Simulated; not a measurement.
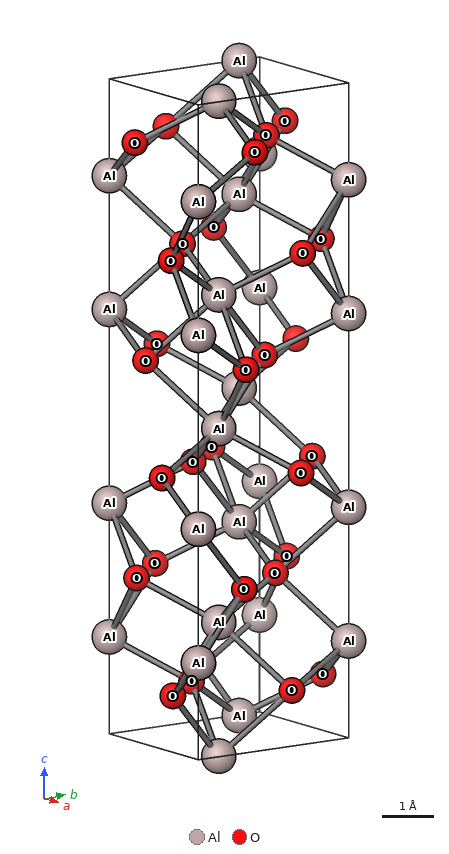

Crystal structure, ball-and-stick style, seen slightly off an axis. The edges of the conventional unit cell are marked.

Treated as bonds: Al–O up to 2.35 Å (cut-off distances).

The composition is Al₂O₃.

**Structure type?**

Corundum.

**What does the coordination shell of Al look like?**

Each Al has six O in a distorted octahedral arrangement at about 1.9 to 2.0 Å. Some metal-metal contacts may not be counted.

**Give the coordination environment of O.**

Each O has four Al at about 1.9 to 2.0 Å.

**How far does the bonding extend?**

The bonds build a three-dimensional framework.

The starting point was a structure listed in the Materials Project. Earlier steps of the study may have refined or changed the cell and positions. The program was used for an electronic-structure calculation on it.

Time and hardware: the run behind this (10 atoms in its input) took 1.9 s on 8 threads of Arm Neoverse V2, with a peak memory of 0.48 GiB. The host was shared with other jobs. The program was a development build.
